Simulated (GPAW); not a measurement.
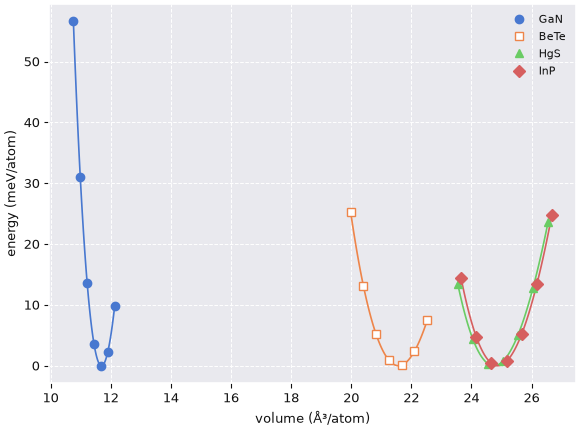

The plot gives the computed energy against volume, with one curve for each compound, for BeTe, GaN, HgS and InP (all in space group F-43m (No. 216)).

Computed with GPAW 26.7.0: PAW DFT in plane waves, on a grid or in atomic orbitals, no spin polarisation; energies at scaled volumes of the given cell, shape and fractions fixed, counted from the fit's minimum, third-order Birch-Murnaghan fit. Level: PBEsol with D3.

| setting | value |
| --- | --- |
| occupations | Fermi–Dirac |
| smearing width | 0.05 eV |
| potentials | PAW data sets made by gpaw setup for the functional |

Settings that differ: GaN: wave cutoff 800 eV, k mesh 10×10×10; BeTe: wave cutoff 800 eV, k mesh 8×8×8; HgS: wave cutoff 600 eV, k mesh 6×6×6; InP: wave cutoff 600 eV, k mesh 6×6×6.

> Order the curves by fitted equilibrium volume, smallest first.

GaN 11.694, BeTe 21.573, HgS 24.747, InP 24.877 Å³/atom.

> Order the curves by fitted bulk modulus, smallest first.

BeTe 60.8, HgS 66.6, InP 69.8, GaN 206.1 GPa.

Caveats: spin-orbit coupling left out, heavy elements (HgS).

Time and hardware: 4 timed runs behind this (PBEsol+D3 equation of state; inputs of 2 atoms) took 51 to 65 s of wall time each, on one thread of various AMD EPYC, Arm Neoverse and Intel Xeon processors. The hosts were shared, so the times are rough.
